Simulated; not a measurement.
Si31Pd: several calculations on one system

### Relaxation

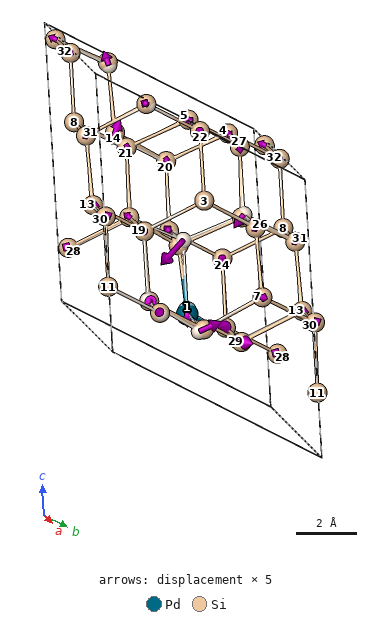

A relaxation of a defect cell of composition Si31Pd. The starting structure is drawn faded, the final one solid; purple arrows show the displacements, 5 times their true length.

Style: ball-and-stick. Shown: the cell of the calculation (origin shifted), slightly off an axis.

Case: Pd on a Si site (a), charge +0, atoms relaxed at the host's cell.

Level of theory: DFT PBE, scalar-relativistic, plane waves, PAW.

Input
```yaml
crystal:
  lattice:
    - [5.4700937543, 5.4700937543, -5.4700937543]
    - [-5.4700937543, 5.4700937543, 5.4700937543]
    - [5.4700937543, -5.4700937543, 5.4700937543]
  atoms:
    - { symbol: Pd, position: [0.4993461939, 0.7506975433, 1.0133725998] }
    - { symbol: Si, position: [0.25, 0.75, 0.25] }
    - { symbol: Si, position: [0.0, 0.75, 0.5] }
    - { symbol: Si, position: [0.5, 1.0, 0.75] }
    - { symbol: Si, position: [0.75, 0.75, 0.75] }
    - { symbol: Si, position: [0.25, 1.0, 1.0] }
    - { symbol: Si, position: [0.0, 0.0, 0.25] }
    - { symbol: Si, position: [0.5, 0.25, 0.5] }
    - { symbol: Si, position: [0.75, 0.0, 0.5] }
    - { symbol: Si, position: [0.25, 0.25, 0.75] }
    - { symbol: Si, position: [0.0, 0.25, 0.0] }
    - { symbol: Si, position: [0.5, 0.5, 0.25] }
    - { symbol: Si, position: [0.75, 0.25, 0.25] }
    - { symbol: Si, position: [0.25, 0.5, 0.5] }
    - { symbol: Si, position: [0.0, 0.5, 0.75] }
    - { symbol: Si, position: [0.75, 0.5, 0.0] }
    - { symbol: Si, position: [0.2488568383, 0.4975924377, 0.7539236548] }
    - { symbol: Si, position: [0.0, 0.5, 0.0] }
    - { symbol: Si, position: [0.75, 0.5, 0.25] }
    - { symbol: Si, position: [0.25, 0.75, 0.5] }
    - { symbol: Si, position: [0.5, 0.5, 0.5] }
    - { symbol: Si, position: [0.0, 0.75, 0.75] }
    - { symbol: Si, position: [0.7448030536, 0.7457135369, -0.0177444325] }
    - { symbol: Si, position: [0.25, 0.0, 0.25] }
    - { symbol: Si, position: [0.5124714305, 0.7493124473, 0.268341238] }
    - { symbol: Si, position: [0.0, 0.0, 0.5] }
    - { symbol: Si, position: [0.75, 0.0, 0.75] }
    - { symbol: Si, position: [0.25, 0.25, 0.0] }
    - { symbol: Si, position: [0.4993687461, -0.0050851572, -0.0043976658] }
    - { symbol: Si, position: [0.0, 0.25, 0.25] }
    - { symbol: Si, position: [0.75, 0.25, 0.5] }
    - { symbol: Si, position: [0.5, 0.25, 0.75] }
  host:
    lattice:
      - [0.0, 2.7350468771, 2.7350468771]
      - [2.7350468771, 0.0, 2.7350468771]
      - [2.7350468771, 2.7350468771, 0.0]
    atoms:
      - { symbol: Si, position: [0.75, 0.75, 0.75] }
      - { symbol: Si, position: [0.5, 0.5, 0.5] }
basis:
  ecutwfc: 420
  xc_grid: 2
kpoints:
  mp_grid: { grid: [3, 3, 3], shift: [0.0, 0.0, 0.0] }
hamiltonian:
  xc: pbe
scf:
  occupations: { method: gaussian, width: 0.01 }
output:
  forces: true
  stress: false
  eigenvalues: true
  charged_corrections:
    defect_position: [0.5, 0.75, 1.0]
    epsilon: [[12.9823, 0.0, 0.0], [0.0, 12.9823, 0.0], [0.0, 0.0, 12.9823]]
  write_density: true
  write_potential: true
  elf: true
  volumetric_format: npy
relax:
  adjacent_minimum: "off"
  f_tol: 0.025
  max_steps: 45
```

Run as
```bash
dft run input.yaml --threads 4 --pin off --max-ram 8192MiB --backend cpu --events-out ev --progress --plain --runs-dir out
```

Q: Atoms of which element are displaced furthest, and by how much?

A: Silicon: up to 0.27 Å, against 0.12 Å for palladium.

Q: What happened in the run?

A: The atom that moves furthest is Si25 (0.27 Å along [−2 −1 −2]). By element the largest moves are Si 0.27 Å, Pd 0.12 Å. The cell doesn't change. Among the contacts that change: Si9–Si25 2.278 → 2.414 Å, Si5–Si23 2.231 → 2.345 Å, Si7–Si23 2.457 → 2.348 Å, Si2–Si25 2.437 → 2.345 Å. Among the angles between lasting bonds that change: Si17–Pd1–Si25 112.3° → 101.9°, Pd1–Si25–Si2 102.6° → 112.9°, Si17–Pd1–Si23 104.3° → 113.1°. The energy falls by 0.308 eV per cell of the calculation in 8 accepted moves (10 points after the start). The largest force component goes from 1.3 to 0.0014 eV/Å. The line search rejected the trial steps at points 5, 6 of the run, counted from 0.

### Relaxation

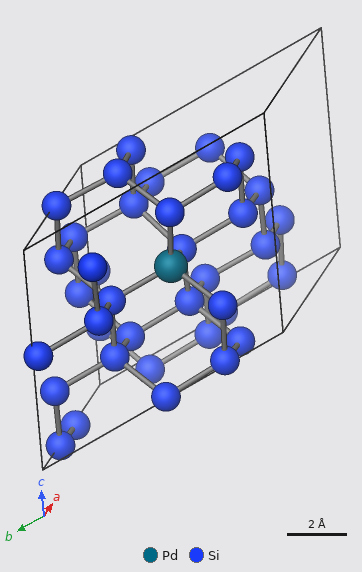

Starting structure of a defect cell of composition Si₃₁Pd (cell charge +1). The picture is a ball-and-stick view of the cell of the calculation (origin shifted), seen from a free direction.

Case: Pd on a Si site (a), charge +1, atoms relaxed at the host's cell.

Level of theory: DFT PBE, scalar-relativistic, plane waves, PAW.

Input file:
```yaml
crystal:
  lattice:
    - [5.4700937543, 5.4700937543, -5.4700937543]
    - [-5.4700937543, 5.4700937543, 5.4700937543]
    - [5.4700937543, -5.4700937543, 5.4700937543]
  atoms:
    - { symbol: Pd, position: [0.5001409671, 0.749825798, 1.0045916705], spin: 0.2 }
    - { symbol: Si, position: [0.2438098324, 0.7454481492, 0.2517327354] }
    - { symbol: Si, position: [0.0001577033, 0.74963638, 0.5004172466] }
    - { symbol: Si, position: [0.5045524058, 1.0047761414, 0.7490540042] }
    - { symbol: Si, position: [0.755647394, 0.7538153037, 0.7482584117] }
    - { symbol: Si, position: [0.2592138576, 0.9929940376, 1.0006460209] }
    - { symbol: Si, position: [0.0067135187, 0.0054412972, 0.2517998219] }
    - { symbol: Si, position: [0.500184363, 0.2496446171, 0.5004484819] }
    - { symbol: Si, position: [0.7410509464, -0.0092055278, 0.4847093885] }
    - { symbol: Si, position: [0.2446708136, 0.2421113008, 0.7491346182] }
    - { symbol: Si, position: [0.0001581067, 0.2496320891, 0.0004258343] }
    - { symbol: Si, position: [0.4957161577, 0.4938357593, 0.2511734112] }
    - { symbol: Si, position: [0.7563810612, 0.2571523557, 0.2524633953] }
    - { symbol: Si, position: [0.2570033153, 0.5062615762, 0.516125215] }
    - { symbol: Si, position: [-0.0063757917, 0.4944877464, 0.7496830357] }
    - { symbol: Si, position: [0.7432637011, 0.5084621001, 0.0001604115] }
    - { symbol: Si, position: [0.2449811568, 0.4933502523, 0.7638950899], spin: 0.2 }
    - { symbol: Si, position: [-0.0071664166, 0.4990624468, 0.0004849266] }
    - { symbol: Si, position: [0.7485693533, 0.5037376788, 0.250352226] }
    - { symbol: Si, position: [0.2517008735, 0.7511387143, 0.5060917064] }
    - { symbol: Si, position: [0.5017217884, 0.5011078301, 0.5055702136] }
    - { symbol: Si, position: [0.0043140761, 0.7481223552, 0.7504486375] }
    - { symbol: Si, position: [0.7536013156, 0.7654863914, -0.00576345], spin: 0.2 }
    - { symbol: Si, position: [0.2538405751, -0.0018320728, 0.2505360384] }
    - { symbol: Si, position: [0.485878658, 0.7322931261, 0.2437439474], spin: 0.2 }
    - { symbol: Si, position: [-0.004028489, -0.0044684891, 0.4947384365] }
    - { symbol: Si, position: [0.7507757248, 0.0002003783, 0.7436826032] }
    - { symbol: Si, position: [0.2495224697, 0.2422555858, 0.0003371546] }
    - { symbol: Si, position: [0.5178113033, 0.0036637337, -0.0001493683], spin: 0.2 }
    - { symbol: Si, position: [0.0074338844, 0.2570029583, 0.2571607886] }
    - { symbol: Si, position: [0.7465143195, 0.2460807232, 0.4952662686] }
    - { symbol: Si, position: [0.4985411961, 0.2531793141, 0.7503250908] }
  host:
    lattice:
      - [0.0, 2.7350468771, 2.7350468771]
      - [2.7350468771, 0.0, 2.7350468771]
      - [2.7350468771, 2.7350468771, 0.0]
    atoms:
      - { symbol: Si, position: [0.75, 0.75, 0.75] }
      - { symbol: Si, position: [0.5, 0.5, 0.5] }
total_charge: 1
basis:
  ecutwfc: 420
  xc_grid: 2
kpoints:
  mp_grid: { grid: [3, 3, 3], shift: [0.0, 0.0, 0.0] }
hamiltonian:
  xc: pbe
scf:
  occupations: { method: gaussian, width: 0.01 }
output:
  forces: true
  stress: false
  eigenvalues: true
  populations: true
  charged_corrections:
    defect_position: [0.5, 0.75, 1.0]
    epsilon: [[12.9823, 0.0, 0.0], [0.0, 12.9823, 0.0], [0.0, 0.0, 12.9823]]
  write_density: true
  write_potential: true
  elf: true
  volumetric_format: npy
magnetization:
  spin_polarized: true
relax:
  adjacent_minimum: "off"
  f_tol: 0.025
  max_steps: 45
```

Run as
```bash
dft run input.yaml --threads 4 --pin off --max-ram 8192MiB --backend cpu --events-out ev --progress --plain --runs-dir out
```

### Predict the outcome.

Si23 moves most: 0.18 Å along [0 −3 1]. By element the largest moves are Si 0.18 Å, Pd 0.03 Å. The cell doesn't change. Some distances before and after: Si5–Si23 2.303 → 2.366 Å, Si14–Si17 2.429 → 2.366 Å, Si16–Si23 2.425 → 2.366 Å, Si12–Si25 2.315 → 2.368 Å. Among the angles between lasting bonds that change: Si23–Pd1–Si29 100.6° → 109.7°, Si17–Pd1–Si25 102.8° → 109.8°, Pd1–Si23–Si16 102.2° → 108.7°. After 4 geometry steps the energy has fallen by 0.134 eV per cell of the calculation. The largest force component goes from 0.55 to 0.015 eV/Å.

Step by step:

```csv
step,"E − E(0), meV/atom","largest force component, eV/Å"
0,0.00,0.5510
1,-2.62,0.2097
2,-4.09,0.0634
3,-4.10,0.0528
4,-4.17,0.0151
```

After the run, drawn alike:

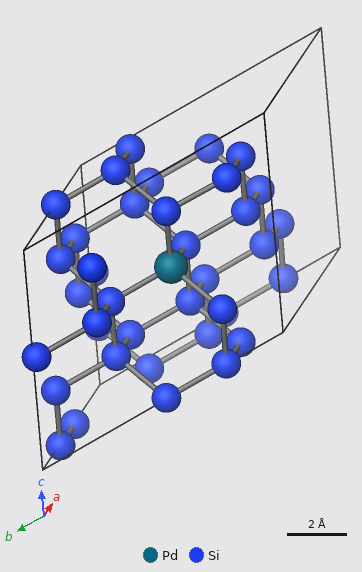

Limits of the set-up: the cell is charged, on a uniform background, and energies carry no finite-size correction.

### Defect

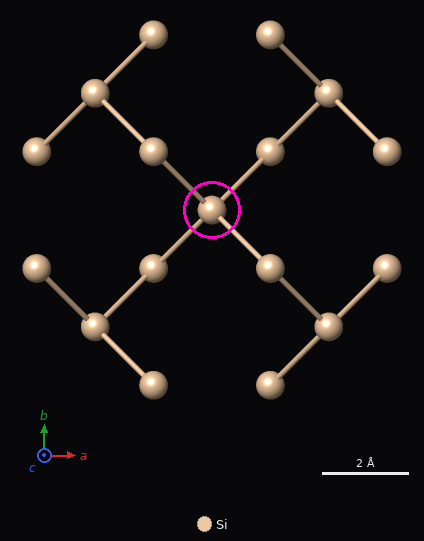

Perfect Si. The picture is a ball-and-stick view of the atoms within 4.6 Å of one point, in a slice 5.0 Å thick across the line of sight, seen along the c axis.

The calculation used DFT PBE, scalar-relativistic, plane waves, PAW. (plane-wave cutoff 420 eV; k-point mesh 3 × 3 × 3; occupations gaussian; smearing width 0.01 eV; no spin polarisation) The cell is small and the k-mesh coarse, so the numbers are rough. A uniform background neutralises the charged cell. The axes drawn are those of the host's conventional cell.

A silicon atom is replaced by palladium at the ringed place, in charge state +2. The supercell has 32 sites, and the atoms are relaxed at the host's cell.

Question: How do the neighbours respond?

Answer: In the host the Si atom has 4 Si at 2.37 Å; the Pd atom ends with 4 Si at 2.42 Å. Of the host's atoms, a silicon atom moves furthest from its site, by 0.06 Å.

The relaxed defect, seen from the same direction:

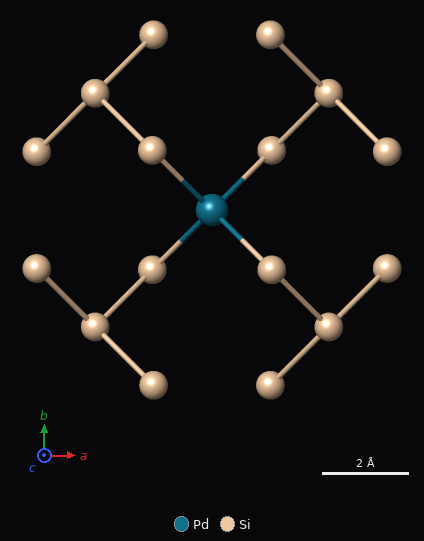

Wall times with 32 atoms in the input, where recorded: PBE single point, 14 s; PBE relaxation (3 runs), 2.5 to 11 min each. They ran on 4 threads of Intel Xeon at 2.7 GHz. Each time covers all that its run computed. The machines were shared, and the program was a development build.
